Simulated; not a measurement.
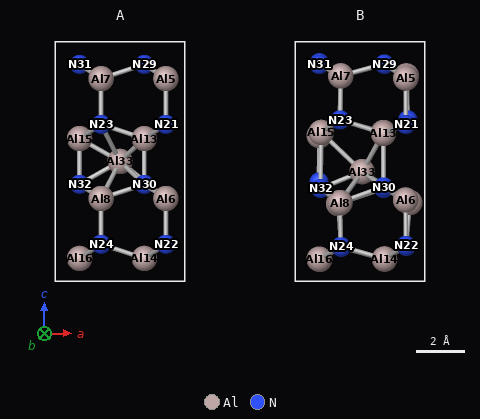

Two geometries of a defect cell of composition Al17N16, drawn at one scale. One is the start of a relaxation, the other its converged end. The picture is a ball-and-stick view of the cell of the calculation (origin shifted), seen along the b axis.

Level of theory: DFT PBE, scalar-relativistic, plane waves, PAW. (plane-wave cutoff 420 eV; k-point mesh 2 × 2 × 2; occupations gaussian; smearing width 0.02 eV; collinear spin; atoms relaxed in a fixed cell; force threshold 0.02 eV/Å; at most 60 steps)

**Which of the two is the end point?**

Structure B is the relaxed one. Case: Al interstitial, charge +0, atoms relaxed. The energy falls by 4.460 eV per cell of the calculation in 14 accepted moves (16 points after the start). Largest force component: 7.1 eV/Å at the start, 0.0095 eV/Å at the end. The line search rejected the trial steps at points 4, 13 of the run, counted from 0. An Al atom moves most: 0.43 Å along [1 0 −3]. By element the largest moves are Al 0.43 Å, N 0.21 Å. The lattice vectors keep their values. Among the contacts that change: Al–N 2.316 → 2.855 Å, Al–N 2.367 → 2.890 Å, Al–N 1.915 → 2.347 Å, Al–Al 1.946 → 2.371 Å. Among the angles between lasting bonds that change: N–Al–Al 170.1° → 146.7°, N–Al–Al 168.7° → 146.4°, N–Al–Al 171.2° → 149.3°. The program noted that the starting moments weren't kept. The run may lie on a higher electronic state than the lowest, so the end point isn't shown to be the ground-state structure. The run took 4.5 min on 4 threads of Arm Neoverse V1, on a shared host, peak memory 1.3 GiB.

Limits of the set-up: the k-point mesh may be coarse for a cell with partly filled bands; the periodic images lie only 6.3 Å apart, so the values are limited by the cell's size.
